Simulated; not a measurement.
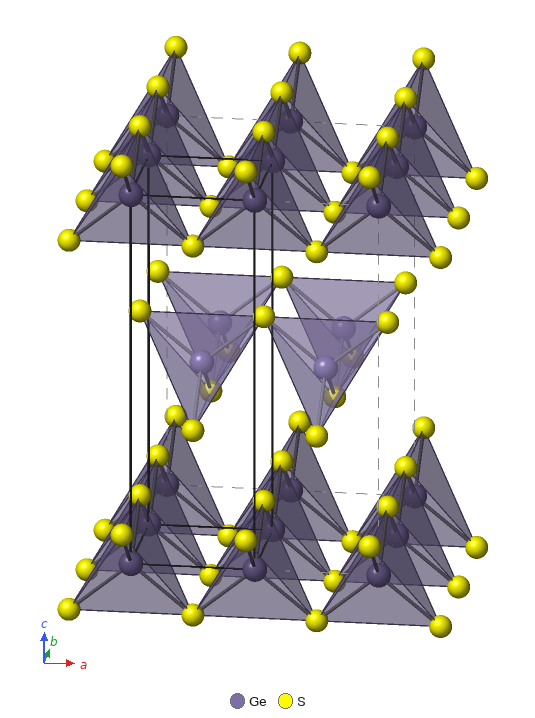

We look at a polyhedral model of the crystal from a general direction. A block of 2×2×1 cells is shown, with one conventional unit cell in solid outline. Some neighbours outside the box are added.

Chemical formula GeS$_{2}$. The lattice is primitive tetragonal and the space group P4_2/nmc (No. 137). With Z = 2, the cell contains 2 Ge, 4 S. The polyhedra are GeS4 tetrahedra; they share corners. Around each Ge lie four S in a distorted tetrahedral arrangement. The neighbours of S are two Ge in a bent arrangement. The contacts within bonding distance build GeS2 layers parallel to (001).

Origin of the cell: a structure listed in the Materials Project. Earlier steps of the study may have refined or changed the cell and positions. An electronic-structure calculation with the program was run on it.

Timing: the run behind this (6 atoms in its input) took 36 s (wall time) on one thread of Intel Xeon Platinum 8488C (Sapphire Rapids), with a peak memory of 0.48 GiB. The host was shared, so the time is rough. The program was a development build.
